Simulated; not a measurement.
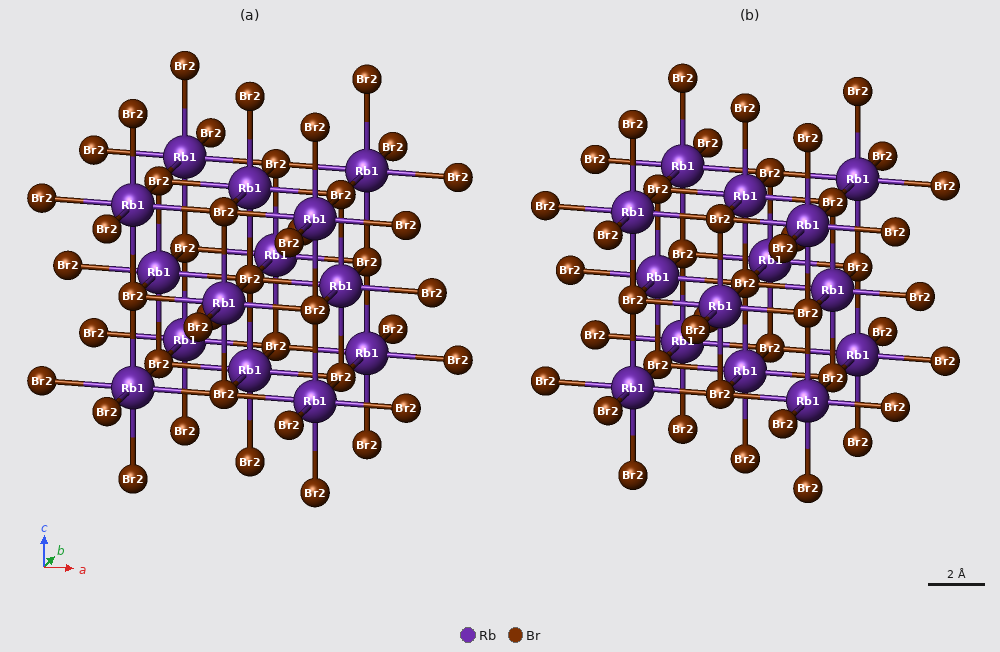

Left: a symmetric starting cell of RbBr. Right: the same structure after one change, at the same scale. Style: ball-and-stick. Shown: the conventional cell (4 times the calculation's cell), slightly off an axis. Lengths and directions refer to the drawn axes.

Theory: DFT PBEsol, scalar-relativistic, plane waves, PAW. Settings: plane-wave cutoff 420 eV; k-point mesh 6 × 6 × 6; occupations gaussian; smearing width 0.02 eV; no spin polarisation.

Which change leads from the left to the right?

All lengths are scaled by −4.0 % (volume −11.4 %), the atoms keeping their fractional coordinates. No relaxation follows. The starting cell wasn't computed here and needn't be at equilibrium, so pressure and forces aren't due to the change alone.

How do the computed properties respond?

The pressure is 2.2 GPa (not all of it need come from the change, since the unchanged cell can be under pressure at this level too). All forces vanish by symmetry. Some distances before and after: Br–Rb 3.427 → 3.292 Å. The space group stays Fm-3m (No. 225).

Cost: the PBEsol single point behind this (2 atoms in its input) took 2.6 s on one thread (processor not recorded). The command was `dft run input.yaml --threads 1 --pin off --max-ram 1331MiB --backend cpu --events-out ev --progress --plain --runs-dir out`. The program was a development build.
